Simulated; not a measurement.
**Cu: geometry relaxation (part 2 of 2)**

The same run, continued: Cu (P6₃/mmc, 4 atoms in the cell); DFT PBEsol, scalar-relativistic, plane waves, PAW, no spin polarisation; cutoff 420 eV, 18×18×6 k-mesh, Gaussian smearing of 0.1 eV. The structure derives from a Materials Project entry.

Geometry of the input (Å; fractional positions):
```
2.5308  0.0000  0.0000
-1.2654  2.1917  0.0000
0.0000  0.0000  8.2618
Cu 0.0000  0.0000  0.0000
Cu 0.3333  0.6667  0.2500
Cu 0.0000  0.0000  0.5000
Cu 0.6667  0.3333  0.7500
```

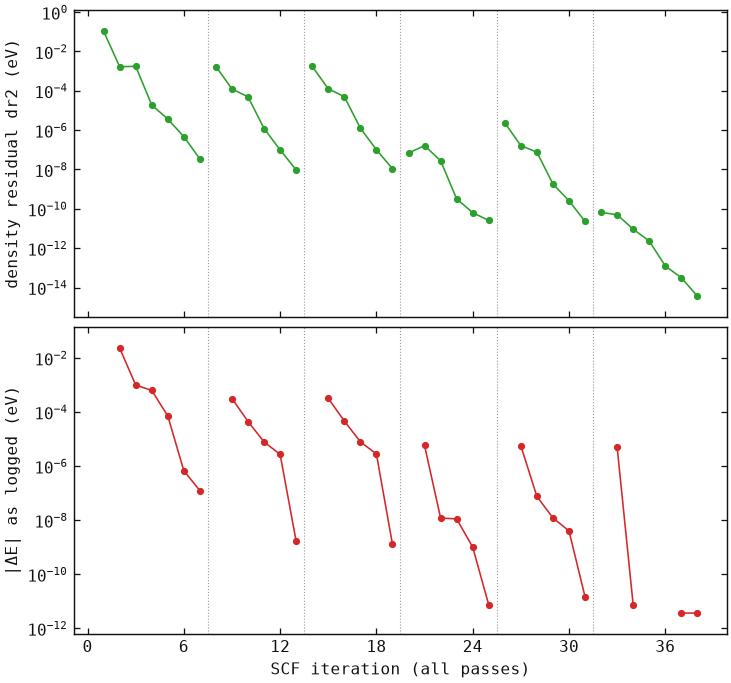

Figure 1. Convergence of the self-consistent field: density residual dr2 and size of the energy change against the SCF iteration. The dotted lines part the SCF passes of the relaxation: geometry steps, rejected trials and re-solves on a re-selected basis. The 6 passes take 6 to 7 iterations each, 38 in all.

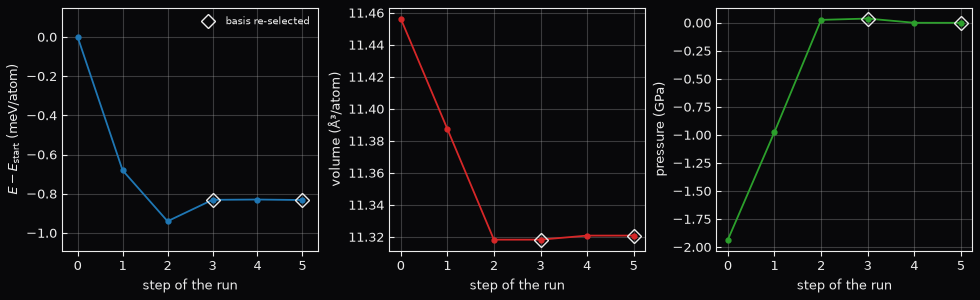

Figure 2. Progress of the relaxation, step by step (the first geometry is step 0 here and step 1 in the log). No atom moves by more than 0.005 Å relative to the cell. Cell: a = b 2.531 → 2.520 Å (−0.4 %), c 8.262 → 8.235 Å (−0.3 %). Volume −1.2 %. Among the contacts that change: Cu1–Cu1 2.531 → 2.520 Å. The space group stays P6_3/mmc (No. 194). After 3 geometry steps the energy has fallen by 0.8 meV per atom. All forces vanish by symmetry, so only the cell relaxes. The pressure goes from −1.93 to 0.00 GPa. The energy change given includes the shifts at the re-selections in mid-walk, which come without any move. A last SCF at the same geometry on a re-selected plane-wave basis shifts the energy by next to nothing (0.0 meV per atom). (Atoms are counted from 1 in the order of the input.)

```
basis re-selected at this cell: Δ(F+E_penalty+E_count) = -9.906e-6 eV, ΔP = -0.000 GPa vs the last step (what re-selecting the basis moved, of the pressure what is left beyond the Pulay correction that the steps carried, after the strain that the cell walked since its last selection, with what the two solves' SCF thresholds leave and, on support functions, any second-order correction that the steps lacked; it is no measure of the basis error at this ecutwfc). This SCF's stress stands 8.80e-4 GPa from its target on what of the cell is left free (relax.cell.stress_tol is 5.00e-2 GPa) and its largest allowed force component is 6.36e-18 eV/Å (relax.f_tol is 5.00e-3 eV/Å): within both
SCF converged after 7 iterations
Free energy (F): -26355.074379 eV
Harris-Foulkes:  -26355.074379 eV  (|F-HF|=7.28e-12)
Internal energy: -26355.067087 eV  (E = F + TS)
E sigma→0 (E₀):  -26355.070733 eV
Entropy (-TS):   -0.007292 eV (-1.823 meV/atom)
Fermi energy:    17.464517 eV
--- Per-component energies (eV) ---
  E_band       = -1382.982168
  E_kinetic    = 1202.566618
  E_local      = -15885.446950  (includes V_loc(G=0)·N_el)
  E_nonlocal   = 1564.298681
  E_hartree    = 6996.460311
  E_xc         = -357.595277
  E_vxc        = -463.543947  (∫ρ·V_xc dr)
  E_paw        = -6503.233849  (= ΣΔE_a)
  E_vpaw       = -1793.778149  (= ΣTr[D̂ρ^β])
  E_aug_tail   = 0.000961  (compensation charges beyond the density's cutoff)
  E_ewald      = -13372.942392
  E_core_change = 0.824809  (= ΣΔE_core)
  E_smearing   = -0.007292  (= −TS)
  E_closure    = 0.000000  (closes the sum)
  Σ components = -26355.074379   (vs F -26355.074379, Δ=0.00e0)
--- Forces (eV/Å), atoms counted from 1 ---
  atom   1  Cu     0.00000000     0.00000000    -0.00000000
  atom   2  Cu     0.00000000     0.00000000     0.00000000
  atom   3  Cu     0.00000000     0.00000000     0.00000000
  atom   4  Cu    -0.00000000     0.00000000     0.00000000
  max |Σ_I F_I| component: 4.63e-18 eV/Å
--- Stress (GPa, compression-positive) ---
       -0.000045      -0.000000       0.000000
       -0.000000      -0.000045       0.000000
        0.000000       0.000000      -0.000880
  P = ⅓ Tr σ = -0.0003 GPa (-0.003 kbar)
--- Band table (eV; the first three rows and the last of 148) ---
  k-point 0: bands = ["-94.8443", "-94.8395", "-94.8294", "-94.8245", "-52.4231", "-52.3631", "-52.3552", "-52.3149", "-52.3149", "-52.3094", "-52.3094", "-52.2981", "-52.2981", "-52.2947", "-52.2927", "-52.2927", "7.7365", "9.9169", "9.9249", "12.1579", "14.0932", "14.0971", "14.3529", "14.3529", "14.3609", "14.3609", "14.3710", "14.5557", "14.5557", "14.5855", "14.5855", "15.1087", "15.1087", "15.3703", "15.3703", "15.5435", "15.5435", "15.8499", "15.8499", "16.2942", "21.4568", "30.2391", "30.2394", "39.0239", "39.7317", "39.8598"]
  k-point 1: bands = ["-94.8440", "-94.8400", "-94.8289", "-94.8248", "-52.4210", "-52.3762", "-52.3421", "-52.3146", "-52.3146", "-52.3099", "-52.3099", "-52.2976", "-52.2976", "-52.2969", "-52.2929", "-52.2929", "7.8019", "9.2979", "10.5808", "12.1185", "14.1237", "14.1420", "14.3568", "14.3621", "14.3621", "14.3716", "14.3716", "14.5401", "14.5401", "14.5693", "14.5693", "15.1277", "15.1277", "15.3465", "15.3465", "15.5758", "15.5758", "15.8341", "15.8341", "15.9942", "21.9206", "28.2336", "32.3349", "39.0620", "39.6040", "39.9109"]
  k-point 2: bands = ["-94.8433", "-94.8410", "-94.8278", "-94.8255", "-52.4146", "-52.3914", "-52.3268", "-52.3138", "-52.3138", "-52.3112", "-52.3112", "-52.3033", "-52.2964", "-52.2964", "-52.2937", "-52.2937", "7.9968", "8.7553", "11.2020", "11.9792", "14.1858", "14.3162", "14.3307", "14.3872", "14.3872", "14.3989", "14.3989", "14.5053", "14.5053", "14.5291", "14.5291", "15.1758", "15.1758", "15.2960", "15.2960", "15.3528", "15.6455", "15.6455", "15.7893", "15.7893", "23.0733", "26.3416", "34.4984", "38.7727", "39.1728", "39.6424"]
  k-point 147: bands = ["-94.8267", "-94.8267", "-94.8166", "-94.8166", "-52.3960", "-52.3960", "-52.3853", "-52.3853", "-52.3782", "-52.3782", "-52.3630", "-52.3630", "-52.3314", "-52.3314", "-52.3276", "-52.3276", "13.2451", "13.2451", "13.3370", "13.3370", "13.4001", "13.4001", "13.5249", "13.5249", "14.1256", "14.1256", "14.1524", "14.1524", "14.9522", "14.9522", "15.2784", "15.2784", "15.7428", "15.7428", "15.8402", "15.8402", "20.9288", "20.9288", "21.2519", "21.2519", "21.7337", "21.7337", "24.8595", "24.8595", "26.1197", "26.1197"]
--- Relaxed structure (4 steps of the walk, 4 accepted, 2 SCFs on fresh bases) ---
  F+E_penalty+E_count = -26355.07437897 eV   max|allowed force component| = 6.361e-18 eV/Å   (the final SCF, on the basis selected at the relaxed cell)
  cell:  # Å, volume = 45.2834 Å³
    - [2.5197984277102843, 2.874236269879902e-11, 0.0]
    - [-1.2598992138800338, 2.1822094507988212, 0.0]
    - [0.0, 0.0, 8.23525478348713]
  atoms:
    - { symbol: Cu, position: [1.2485826603940915e-35, 1.4874430046775348e-36, -7.770406888955429e-36] }
    - { symbol: Cu, position: [0.3333333333333333, 0.6666666666666667, 0.25] }
    - { symbol: Cu, position: [9.666433749657049e-36, 3.7758168583177227e-36, 0.5] }
    - { symbol: Cu, position: [0.6666666666666665, 0.33333333333333326, 0.75] }
```

Trajectory as extended XYZ (Å, eV, eV/Å), 6 frames, from step=1 to step=6
```
4
Lattice="2.5308 0.0000 0.0000 -1.2654 2.1917 0.0000 0.0000 0.0000 8.2618" Properties=species:S:1:pos:R:3:forces:R:3 step=1 energy=-26355.07105 pressure_GPa=-1.93
Cu    0.0000    0.0000    0.0000    0.0000   0.0000   0.0000
Cu    0.0000    1.4611    2.0655    0.0000   0.0000   0.0000
Cu    0.0000    0.0000    4.1309    0.0000   0.0000   0.0000
Cu    1.2654    0.7306    6.1964    0.0000   0.0000   0.0000
4
Lattice="2.5254 0.0000 0.0000 -1.2627 2.1870 0.0000 0.0000 0.0000 8.2471" Properties=species:S:1:pos:R:3:forces:R:3 step=2 energy=-26355.07377 pressure_GPa=-0.97
Cu    0.0000    0.0000    0.0000    0.0000   0.0000   0.0000
Cu    0.0000    1.4580    2.0618    0.0000   0.0000   0.0000
Cu    0.0000    0.0000    4.1236    0.0000   0.0000   0.0000
Cu    1.2627    0.7290    6.1853    0.0000   0.0000   0.0000
4
Lattice="2.5197 0.0000 0.0000 -1.2599 2.1822 0.0000 0.0000 0.0000 8.2338" Properties=species:S:1:pos:R:3:forces:R:3 step=3 energy=-26355.07481 pressure_GPa=0.03
Cu    0.0000    0.0000    0.0000    0.0000   0.0000   0.0000
Cu    0.0000    1.4548    2.0585    0.0000   0.0000   0.0000
Cu    0.0000    0.0000    4.1169    0.0000   0.0000   0.0000
Cu    1.2599    0.7274    6.1754    0.0000   0.0000   0.0000
4
Lattice="2.5197 0.0000 0.0000 -1.2599 2.1822 0.0000 0.0000 0.0000 8.2338" Properties=species:S:1:pos:R:3:forces:R:3 step=4 energy=-26355.07438 pressure_GPa=0.04
Cu    0.0000    0.0000    0.0000    0.0000   0.0000   0.0000
Cu    0.0000    1.4548    2.0585    0.0000   0.0000   0.0000
Cu    0.0000    0.0000    4.1169    0.0000   0.0000   0.0000
Cu    1.2599    0.7274    6.1754    0.0000   0.0000   0.0000
4
Lattice="2.5198 0.0000 0.0000 -1.2599 2.1822 0.0000 0.0000 0.0000 8.2353" Properties=species:S:1:pos:R:3:forces:R:3 step=5 energy=-26355.07437 pressure_GPa=0.00
Cu    0.0000    0.0000    0.0000    0.0000   0.0000   0.0000
Cu    0.0000    1.4548    2.0588    0.0000   0.0000   0.0000
Cu    0.0000    0.0000    4.1176    0.0000   0.0000   0.0000
Cu    1.2599    0.7274    6.1764    0.0000   0.0000   0.0000
4
Lattice="2.5198 0.0000 0.0000 -1.2599 2.1822 0.0000 0.0000 0.0000 8.2353" Properties=species:S:1:pos:R:3:forces:R:3 step=6 energy=-26355.07438 pressure_GPa=-0.00
Cu    0.0000    0.0000    0.0000    0.0000   0.0000   0.0000
Cu    0.0000    1.4548    2.0588    0.0000   0.0000   0.0000
Cu    0.0000    0.0000    4.1176    0.0000   0.0000   0.0000
Cu    1.2599    0.7274    6.1764    0.0000   0.0000   0.0000
```

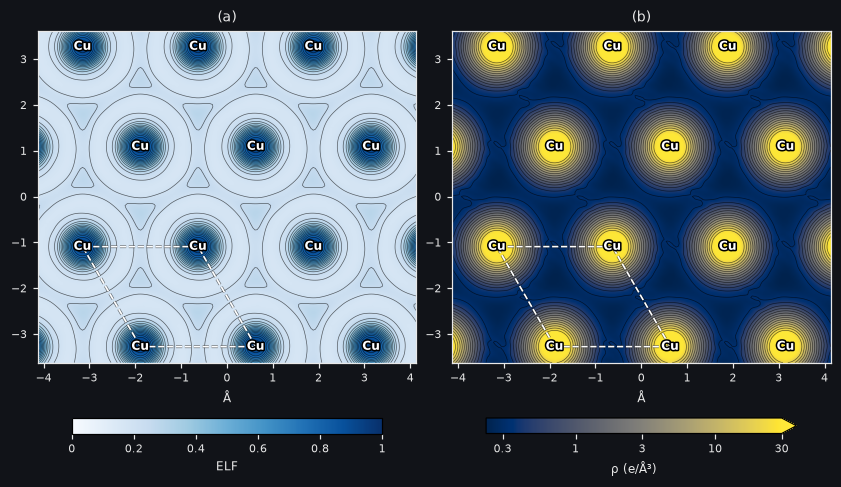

Figure 3. (a) electron localisation function; (b) valence charge density (pseudo) on the (001) plane of the conventional cell. The section cuts through Cu sites. Cu–Cu (2.52 Å): ρ at the midpoint is about 0.31 e/Å³; the ELF is about 0.20 at the midpoint (no shared electron pair). Away from the nuclei the density in this plane falls to 0.23 e/Å³ at its lowest. The strong features right at Cu lie inside the PAW spheres (semicore, d or f shells) and say nothing about bonding. The fields are those of the smooth PAW valence density.

Key numbers

| quantity | value |
| --- | --- |
| outcome | converged |
| space group (tolerance 0.01 Å) | P6₃/mmc (194) |
| electrons treated | 76 |
| free energy | −26355.0744 eV |
| Fermi energy | 17.465 eV |
| gap on the k-point mesh | none (metallic) |
| pressure | 0.00 GPa |
| final volume | 45.28 Å³ |
| largest force (length of the vector) at the end | under 0.001 eV/Å |
| final cell | a = 2.520 Å, b = 2.520 Å, c = 8.235 Å, α = 90.00°, β = 90.00°, γ = 120.00° |
| wall time | 51 s |
| peak memory | 0.53 GiB |
